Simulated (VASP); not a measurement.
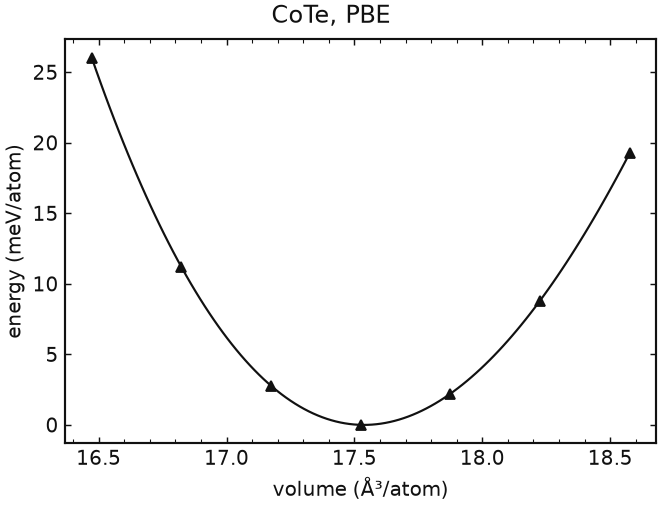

The picture above shows the energy against volume for CoTe, space group P6_3/mmc (No. 194).

Cell as given: a = 3.886 Å, b = 3.886 Å, c = 5.360 Å, α = 90.00°, β = 90.00°, γ = 120.00°; 4 atoms.

How it was computed, with VASP 6.6.1: plane-wave DFT, collinear spins; energies at scaled volumes of the given cell, shape and fractions fixed, counted from the fit's minimum, third-order Birch-Murnaghan fit. Level: PBE, collinear spin.

k mesh 8×8×5; occupations Fermi–Dirac; smearing width 0.05 eV; potentials VASP PAW PBE potentials, recommended; wave cutoff 520 eV.

This calculation gives: equilibrium volume 17.54 Å³/atom and bulk modulus 113 GPa.

Now Co is replaced by Ni on all its sites, which gives NiTe in the same structure. How do these quantities change?

The equilibrium volume rises from 17.54 to 18.64 Å³/atom (+6.3 %) and the bulk modulus falls from 113 to 100 GPa (−12 %).

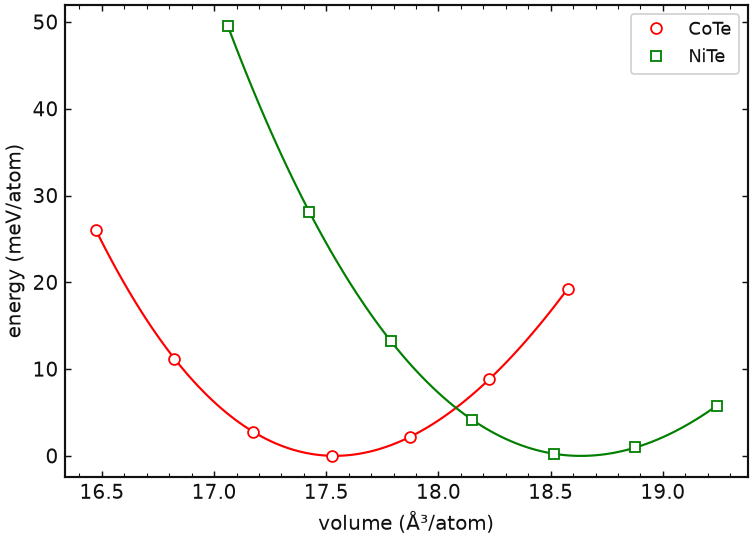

The two results together.

For both, limits of the calculation: the atomic fractions, and in a volume scan the shape, are frozen while scaling, which makes layered, chain and framework solids too stiff.

V0 and the bulk modulus come from third-order Birch–Murnaghan fits.

Wall-clock times with 4 atoms in the input: PBE equation of state (14 runs), 73 s to 12 min each; PBE single point (2 runs), 1.7 to 2.1 min each. They ran on one MPI rank of Intel Xeon 6975P-C (Granite Rapids) or Intel Xeon Platinum 8559C (Emerald Rapids). Launch command: `mpirun -np 1 vasp_std > vasp.out`. Each time covers all that its run computed. The hosts were shared with other jobs, which can slow a run.
